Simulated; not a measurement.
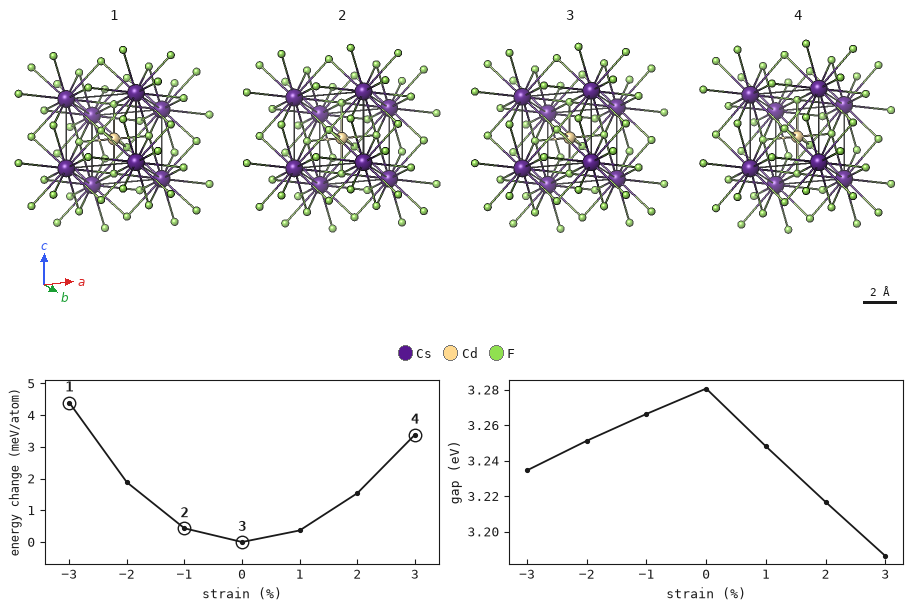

Members of a series of calculations on solid CsCdF₃ (set up in Pm-3m), marked on the first curve. The picture is a ball-and-stick view of the cell of the calculation, seen from a free direction.

These are results of DFT PBE, scalar-relativistic, plane waves, PAW, not measurements. (plane-wave cutoff 420 eV; k-point mesh 6 × 6 × 6; occupations gaussian; smearing width 0.02 eV; no spin polarisation)

Which kind of strain is it, and how does the structure respond?

Answer. Uniaxial strain along c; a, b and atoms relaxed. 1 (strain −3.0 %): energy change 4.4 meV/atom, volume 18.64 Å³ per atom, gap 3.23 eV. 2 (strain −1.0 %): energy change 0.4 meV/atom, volume 18.80 Å³ per atom, gap 3.27 eV. 3 (strain 0.0 %): energy change 0.0 meV/atom, volume 18.88 Å³ per atom, gap 3.28 eV. 4 (strain 3.0 %): energy change 3.4 meV/atom, volume 19.16 Å³ per atom, gap 3.19 eV. The rest compares 1 with 4. The volume changes by +2.8 %, with a = b 4.594 → 4.519 Å (−1.6 %), c 4.417 → 4.690 Å (+6.2 %). Among the bonded contacts that change: Cd–F 2.208 → 2.345 Å, Cs–F 3.186 → 3.256 Å, Cs–F 3.248 → 3.196 Å.

Wall-clock times with 5 atoms in the input, where recorded: PBE single point, 1.5 s; PBE cell relaxation (6 runs), 6.8 to 18 s each. They ran on one thread of Intel Xeon 6975P-C (Granite Rapids). The times give a sense of scale, and aren't a controlled comparison. The hosts were shared, so the times are rough. The program was a development build.
